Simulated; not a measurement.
**Single-point calculation, with input and output: NaCl**

- system: NaCl (Fm-3m, 2 atoms in the cell)
- method: DFT r2SCAN, scalar-relativistic, plane waves, PAW, no spin polarisation

The structure derives from an entry of the Crystallography Open Database. It belongs to a series of runs on one base structure; here: volume × 1.03. Figures and captions count atoms from 1; the log counts them from 0 in places.

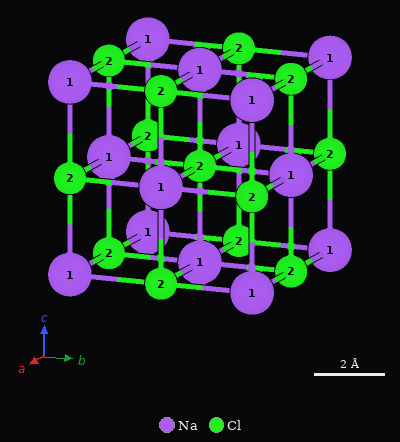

Fig. 1: The input geometry (ball-and-stick view of the cell 4 times as large as that of the calculation, set on its symmetry axes, seen slightly off an axis; atoms are numbered from 1 in the order of the input). An atom can appear more than once, as a periodic image. Near neighbours in the periodic cell (some may lie outside the picture): Na has 6 Cl at 2.83 Å; Cl has 6 Na at 2.83 Å.

The input
```yaml
crystal:
  lattice:
    - [0.0, 2.8317445743, 2.8317445743]
    - [2.8317445743, 0.0, 2.8317445743]
    - [2.8317445743, 2.8317445743, 0.0]
  atoms:
    - { symbol: Na, position: [0.0, 0.0, 0.0] }
    - { symbol: Cl, position: [0.5, 0.5, 0.5] }
basis:
  ecutwfc: 500
kpoints:
  mp_grid: { grid: [8, 8, 8] }
hamiltonian:
  xc: r2scan
scf:
  occupations: { method: gaussian, width: 0.02 }
output:
  forces: true
  stress: true
  eigenvalues: true
  write_density: true
  write_potential: true
  elf: true
  volumetric_format: npy
```

Hardware: 1 thread of Arm Neoverse V2, 24 GiB of memory available, shared host.

Run as:
```bash
dft run input.yaml --threads 1 --pin off --max-ram 2560MiB --backend cpu --events-out ev --progress --plain --runs-dir out
```

Output
```
Engine: dft, aarch64-unknown-linux-gnu
Pseudopotentials: kind: paw
Pseudopotential: Na, paw, valence charge 9, recommended cutoff 500 eV (meta_gga), Na.paw
Pseudopotential: Cl, paw, valence charge 7, recommended cutoff 500 eV (meta_gga), Cl.paw
Functional definition: r2SCAN
  parameter k0 = 0.174
  parameter k1 = 0.065
  parameter a1 = 4.9479
  exchange = r2scan_x(k0 = k0, k1 = k1, a1 = a1)
  correlation = r2scan_c
Crystal: 2 atoms, lattice volume = 45.414 Å³
Basis set: ecut = 500 eV, 1139 PW (Γ), exchange–correlation on 120×120×120 points (64 copies of the dense FFT grid, shifted against one another)
Bands: 12, of which v1, the nominal top of the filled ones, is band 8 counted from 1 (7 counted from 0)
Symmetry: 48 space group operations
Space group: Fm-3m (ITA 225), of the structure as read, at distance tolerance 3.6e-5 Å
k-points: 29 of 512
Non-local potential: Na, projectors of the file, l = 0: 3, l = 1: 2, l = 2: 1
Non-local potential: Cl, projectors of the file, l = 0: 2, l = 1: 2, l = 2: 2
PAW form: soft (Blöchl's): semilocal exchange-correlation on the pseudo side does not see the compensation charge
PAW frozen core: Na, regenerated for the run's functional (the file was generated under x = pbe(κ = 0.804, μ = 0.2195149727645171), c = pbe(β = 0.06672455060314922))
PAW frozen core: Cl, regenerated for the run's functional (the file was generated under x = pbe(κ = 0.804, μ = 0.2195149727645171), c = pbe(β = 0.06672455060314922))
PAW one-centre angular grid: Na, 302 points (default); XC on 339 of its mesh's 2595 points in the sphere
PAW one-centre angular grid: Cl, 302 points (default); XC on 160 Gauss nodes
Initial density: superposition of atomic densities (neutral atoms: chi_scale 0, normalization atom), corrected by the library's trained network
Initial wavefunctions: pseudopotential atomic-orbital guess
Functional: x = r2scan, c = r2scan; τ floored in thin density (d = 2e-4 eV/Å³)
SCF iter   1: F=—  HF=-2576.315317 eV  |F-HF|=—  |Δ(HF+E_count)|=         —  Δρ=7.11e-3  dr2=1.02e-2  dr2_τ=1.73e-3  ethr=1.77e-3  ⟨swp⟩=5.7  Hψ=2092  notcnv=0
preconditioner: auto → none  [insulator: Δε(μ)=5.829 eV  Ē_g=14.477 eV  σ=0.020 eV  W_gap=1.00  n_scr=14 (ndim 8)  ℏωp=15.6 eV  f_vac=0.037  D(μ)=0.00/eV (n_scr^D=0)  ε∞_Penn≈2.2]
SCF iter   2: F=—  HF=-2576.324193 eV  |F-HF|=—  |Δ(HF+E_count)|=   8.88e-3  Δρ=1.94e-3  dr2=8.82e-4  dr2_τ=2.13e-4  ethr=6.40e-5  ⟨swp⟩=2.7  Hψ=971  notcnv=0
SCF iter   3: F=—  HF=-2576.324324 eV  |F-HF|=—  |Δ(HF+E_count)|=   1.31e-4  Δρ=6.22e-4  dr2=1.06e-4  dr2_τ=1.87e-5  ethr=5.51e-6  ⟨swp⟩=2.8  Hψ=673  notcnv=0
SCF iter   4: F=—  HF=-2576.324334 eV  |F-HF|=—  |Δ(HF+E_count)|=   1.01e-5  Δρ=2.66e-4  dr2=1.21e-5  dr2_τ=1.71e-6  ethr=6.63e-7  ⟨swp⟩=2.0  Hψ=433  notcnv=0
SCF iter   5: F=—  HF=-2576.324338 eV  |F-HF|=—  |Δ(HF+E_count)|=   4.27e-6  Δρ=1.32e-5  dr2=4.73e-8  dr2_τ=9.51e-9  ethr=7.55e-8  ⟨swp⟩=3.0  Hψ=580  notcnv=0
SCF iter   6: F=-2576.324338 eV  HF=-2576.324339 eV  |F-HF|=1.85e-9  |Δ(HF+E_count)|=   1.30e-8  Δρ=2.41e-6  dr2=3.38e-9  dr2_τ=1.89e-10  ethr=2.96e-10  ⟨swp⟩=5.0  Hψ=1815  notcnv=0
SCF 1 converged in 6 iterations: F = -2576.324338 eV  dr2 = 3.38e-9
  greatest PAW one-centre occupation: 1.000 electrons in one spin orbital (limit 2), on the Na atom at site 0 (counted from 0), in its partial waves of l = 0
SCF converged after 6 iterations
Free energy (F): -2576.324338 eV
Harris-Foulkes:  -2576.324339 eV  (|F-HF|=1.85e-9)
Internal energy: -2576.324338 eV  (E = F + TS)
E sigma→0 (E₀):  -2576.324338 eV
Fermi energy:    3.507266 eV
--- Per-component energies (eV) ---
  E_band       = -251.969780
  E_kinetic    = 282.498125
  E_local      = -1537.726853  (includes V_loc(G=0)·N_el)
  E_nonlocal   = 144.158512
  E_hartree    = 543.178706
  E_xc         = -141.641357
  E_vxc        = -191.154048  (∫ρ·V_xc dr)
  E_paw        = -934.357845  (= ΣΔE_a)
  E_vpaw       = -48.307150  (= ΣTr[D̂ρ^β])
  E_aug_tail   = 0.000028  (compensation charges beyond the density's cutoff)
  E_vtau       = 12.204945  (kinetic-family band-sum trace: ∫τ·v_τ [+ j·A + Jᵃ·Aᵃ] dr)
  E_ewald      = -932.270981
  E_core_change = -0.162674  (= ΣΔE_core)
  E_smearing   = -0.000000  (= −TS)
  E_closure    = 0.000000  (closes the sum)
  Σ components = -2576.324338   (vs F -2576.324338, Δ=0.00e0)
--- Forces (eV/Å), atoms counted from 1 ---
  atom   1  Na    -0.00000000     0.00000000    -0.00000000
  atom   2  Cl     0.00000000    -0.00000000    -0.00000000
  max |Σ_I F_I| component: 1.38e-29 eV/Å
--- Stress (GPa, compression-positive) ---
       -0.758084       0.000000      -0.000000
        0.000000      -0.758084      -0.000000
       -0.000000       0.000000      -0.758084
  P = ⅓ Tr σ = -0.7581 GPa (-7.581 kbar)
--- Band table (eV; the first three rows and the last of 29) ---
  k-point 0: bands = ["-50.4499", "-20.8569", "-20.8569", "-20.8569", "-12.6033", "0.5838", "0.5838", "0.5838", "6.4307", "12.2958", "12.2958", "12.2958"]
  k-point 1: bands = ["-50.4498", "-20.8610", "-20.8572", "-20.8572", "-12.5574", "0.2321", "0.5431", "0.5431", "6.9171", "11.7610", "12.4936", "12.4936"]
  k-point 2: bands = ["-50.4495", "-20.8706", "-20.8578", "-20.8578", "-12.4435", "-0.4801", "0.4477", "0.4477", "7.8775", "11.2394", "12.6145", "12.6145"]
  k-point 28: bands = ["-50.4490", "-20.8696", "-20.8696", "-20.8663", "-12.2093", "-0.5957", "-0.5957", "-0.1528", "10.2311", "10.9076", "10.9076", "12.7231"]
```

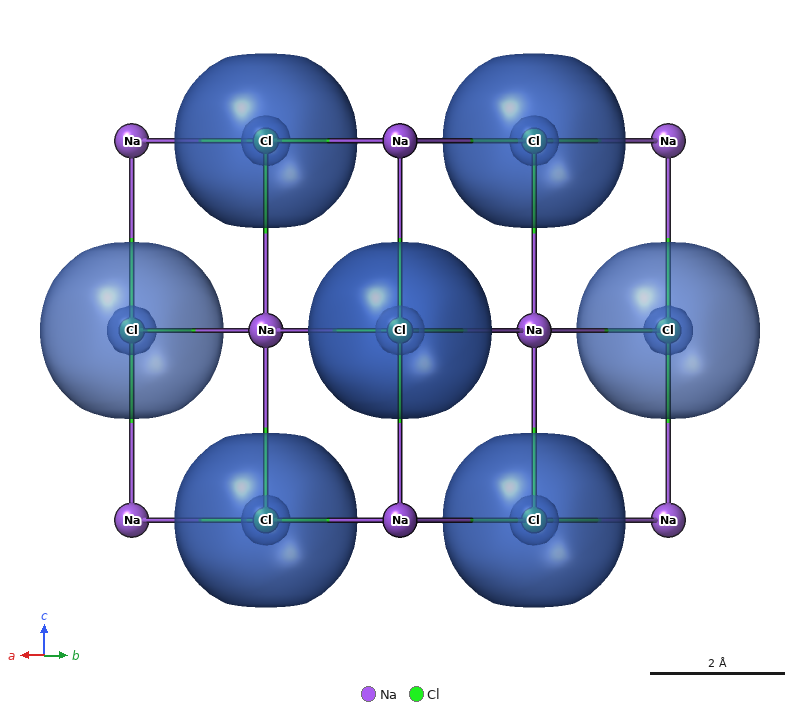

Fig. 2: Isosurface of the ELF at 0.65 (blue), seen along [110]. Only the valence region is drawn (cores and ρ < 0.01 e/Å³ removed). Sticks mark near contacts. The outline is the cell set on symmetry axes. Along the contacts the grid gives the following. Na–Cl (2.83 Å): the ELF is about 0.45 at the midpoint (a largely ionic contact). The plotted fields are those of the smooth pseudo-waves, so they aren't physical inside the PAW spheres.

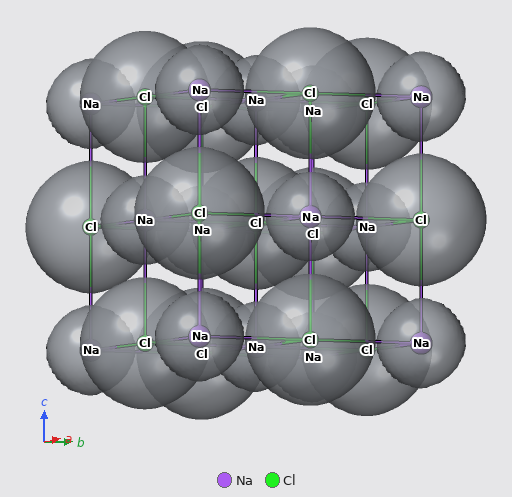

Fig. 3: Isosurface of the valence electron density at 0.1 e/Å³ (grey), seen at an oblique angle. Sticks mark near contacts. The outline is the cell set on symmetry axes. At this value the density breaks into separate islands; it holds about 90 % of the electrons treated as valence (semicore included). It is pinched off along the Na–Cl (2.83 Å) contacts. On the grid the lowest density along these lines, outside the cores, is 0.08 e/Å³ (Na–Cl, 2.83 Å).

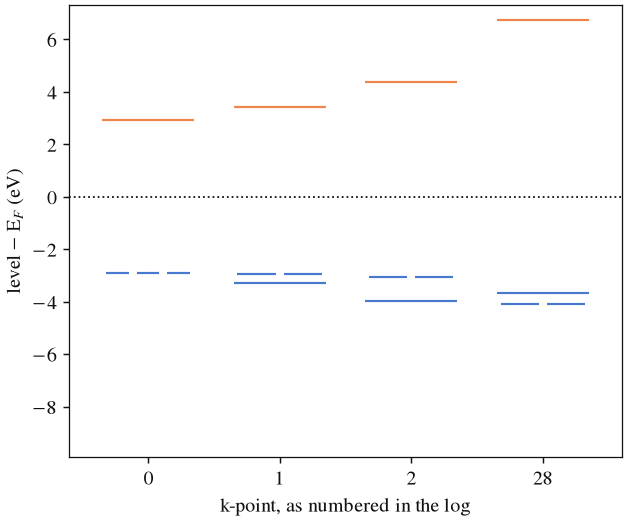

Fig. 4: Kohn–Sham levels near the Fermi level (dotted) at the few k-points that the log prints; levels within 0.02 eV of each other stand side by side. Among these points the highest filled and lowest empty levels are 5.85 eV apart, which is the gap on the mesh.

Summary

```json
{"quantity": "outcome", "value": "converged"}
{"quantity": "space group (tolerance 0.01 Å)", "value": "Fm-3m (225)"}
{"quantity": "electrons treated", "value": "16"}
{"quantity": "free energy", "value": "−2576.3243 eV"}
{"quantity": "Fermi energy", "value": "3.507 eV"}
{"quantity": "gap on the k-point mesh", "value": "5.85 eV"}
{"quantity": "pressure", "value": "−0.76 GPa"}
{"quantity": "largest force (length of the vector)", "value": "under 0.001 eV/Å"}
{"quantity": "wall time", "value": "2.6 s"}
{"quantity": "peak memory", "value": "0.4 GiB"}
```
